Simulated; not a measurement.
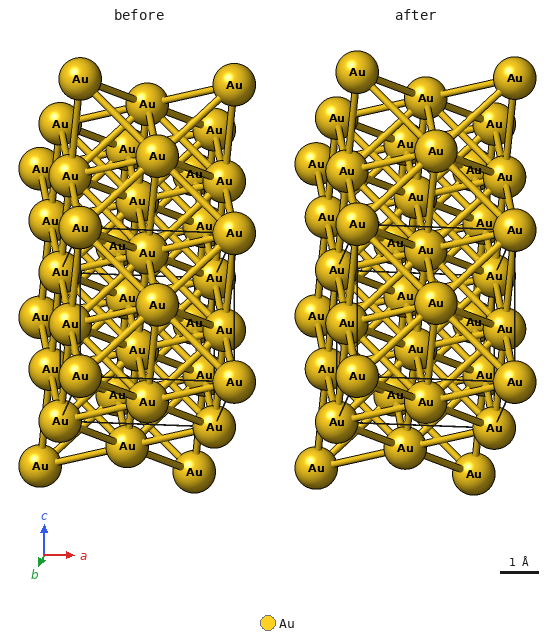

Left: a symmetric starting cell of Au. Right: the same structure after one change, at the same scale. The picture is a ball-and-stick view of the conventional cell (4 times the calculation's cell), repeated 1 × 2 × 2 with one cell outlined, seen from a free direction. Lengths and directions refer to the drawn axes.

Computed with DFT LDA, scalar-relativistic, plane waves, PAW. Settings: plane-wave cutoff 420 eV; k-point mesh 18 × 18 × 18; occupations gaussian; smearing width 0.1 eV; no spin polarisation.

### Which change leads from the left to the right?

All lengths are scaled by +2.3 % (volume +6.9 %), the atoms keeping their fractional coordinates. No relaxation follows. The starting cell wasn't computed here and needn't be at equilibrium, so the pressure needn't be due to the change alone.

### How do the computed properties respond?

The pressure is −14.5 GPa (not all of it need come from the change, since the unchanged cell can be under pressure at this level too). All forces vanish by symmetry. Near-neighbour distances before and after: Au–Au 2.893 → 2.958 Å. The space group stays Fm-3m (No. 225).

The LDA single point behind this took 3.8 s of wall time on one thread (processor not recorded). The program was a development build.
